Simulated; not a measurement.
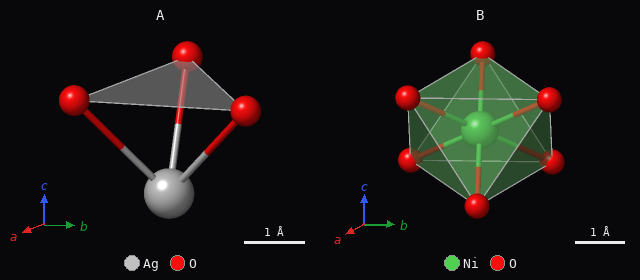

Coordination polyhedra in NiAg2O2 (R-3m). The shape measure S (0 to 100) is the computed least-squares distance from an ideal polyhedron; S = 0 means ideal. Origin: a calculation's input that goes back to an entry of the Crystallography Open Database (an earlier step may have relaxed or displaced it).

Which coordination does each panel show?

Answer. A. AgO3: a clearly distorted trigonal pyramid (coordination number 3, S = 2.58; next best trigonal plane, S = 23.1); mean bond 2.50 Å.
B. NiO6: a slightly distorted octahedron (coordination number 6, S = 0.49; next best trigonal prism, S = 16.5); mean bond 1.97 Å.

The r2SCAN cell relaxation behind this (5 atoms in its input) was stopped at its time limit after 23 min of wall time on one thread (processor not recorded). The program was a development build.
